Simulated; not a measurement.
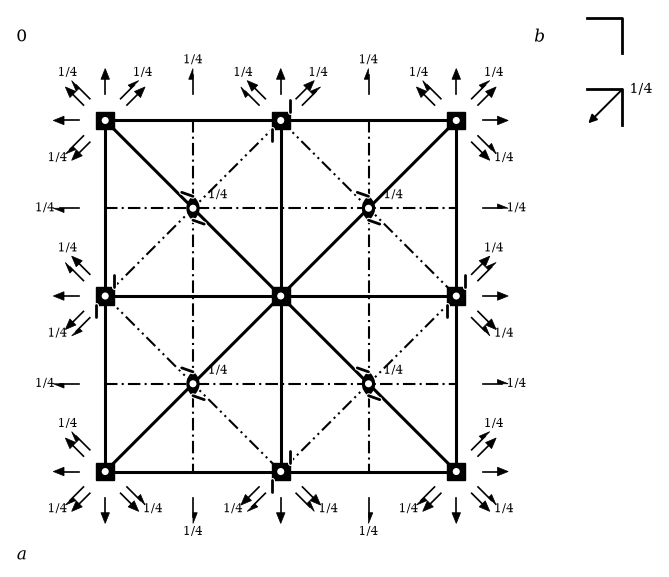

Symmetry elements of a space group, projected down c, computed from the operations of a computed or model structure of composition Ca2ZnN2.

Symbols follow the International Tables: origin at the upper left, the third axis towards the viewer; heavy, dashed, dotted, dash-dotted and dash-dot-dot lines are mirror, in-plane glide, out-of-plane glide, diagonal (n; with arrows d) and double (e) glide planes seen edge on; arrows at the rim are 2 (full head) and 2₁ (half head) axes in the plane; the corner sign is a plane parallel to the page; fractions are heights. Handed screw axes carry their printed symbol instead of tails.

> Give the Hermann–Mauguin symbol and number.

I4/mmm (No. 139); body-centred tetragonal, point group 4/mmm, 32 general positions a cell.

> List the elements shown.

4₂ axes along c at (0, 1/2), (1/2, 0); 4 axes along c at (0, 0), (1/2, 1/2); 2₁ axes along c at (1/4, 1/4), (1/4, 3/4), (3/4, 1/4), (3/4, 3/4); inversion centres at (0, 0), (0, 1/2), (1/4, 1/4; c height 1/4), (1/4, 3/4; c height 1/4), (1/2, 0), (1/2, 1/2), (3/4, 1/4; c height 1/4), (3/4, 3/4; c height 1/4); mirror planes holding c and [1 1 0] or [−1 1 0]; e glide planes holding c and [1 1 0] or [−1 1 0]; mirror planes normal to a, at x = 0, 1/2; n glide planes normal to a, at x = 1/4, 3/4; mirror planes normal to b, at y = 0, 1/2; n glide planes normal to b, at y = 1/4, 3/4; a mirror plane normal to c at height 0; an n glide plane normal to c at height 1/4; 2 axes along [1 1 0] at heights 0, 1/4; 2 axes along [−1 1 0] at heights 0, 1/4; 2 axes along a at height 0; 2 axes along b at height 0; 2₁ axes along [1 1 0] at heights 0, 1/4; 2₁ axes along [−1 1 0] at heights 0, 1/4; 2₁ axes along a at height 1/4; 2₁ axes along b at height 1/4. Heights repeat every half period; positions are (a, b) fractions, modulo 1.

> Write the general positions (in any order).

For each centring vector (0, 0, 0), (1/2, 1/2, 1/2):
x, y, z; −x, −y, −z; −y, x, z; y, −x, −z; −x, −y, z; x, y, −z; y, −x, z; −y, x, −z; x, −y, −z; −x, y, z; −y, −x, −z; y, x, z; −x, y, −z; x, −y, z; y, x, −z; −y, −x, z

Timing: a run of the PBE cell relaxation behind this (5 atoms in its input) took 55 s (wall time) on 2 threads of Arm Neoverse V1, with a peak memory of 0.5 GiB. Launch command: `dft run input.yaml --threads 2 --pin off --max-ram 5120MiB --backend cpu --events-out ev --progress --plain --runs-dir out`. The host was shared with other jobs. The program was a development build.
